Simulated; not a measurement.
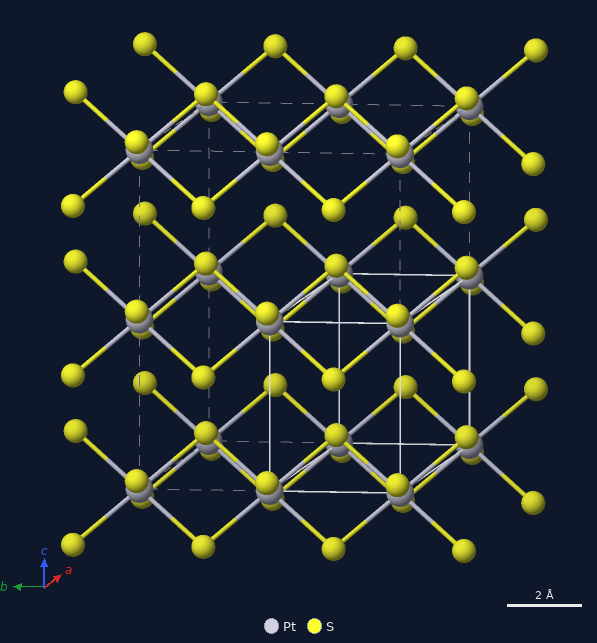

The image is a ball-and-stick drawing of a crystal, viewed from a general direction. A block of 1×2×2 cells is shown, with one conventional unit cell in solid outline. Some neighbours outside the box are added. Cell: a = 3.553 Å, b = 3.553 Å, c = 5.123 Å, α = 90.00°, β = 90.00°, γ = 120.00°.

Caption:

The compound is PtS₂. The space group is P-3m1 (No. 164); the lattice is primitive hexagonal. Type of structure: cadmium iodide (CdI₂, 1T) type. Atoms per cell: 3 (1 Pt, 2 S). Pt is coordinated by six S in a distorted octahedral arrangement at about 2.4 Å. S is surrounded by three Pt in a trigonal pyramidal arrangement at about 2.4 Å. The bonds build PtS2 layers parallel to (001).

Starting structure: a structure as deposited in the Crystallography Open Database. Earlier steps of the study, as a rule a relaxation of our own, may have changed the cell and positions, so they can lie some per cent off the listed ones. It was run through an electronic-structure code as a DFT input.

Timing: the r2SCAN single point behind this (3 atoms in its input) took 0.89 s (wall time) on 4 threads of Intel Xeon 6975P-C (Granite Rapids), with a peak memory of 0.5 GiB. The host was shared, so the time is rough. The program was a development build.
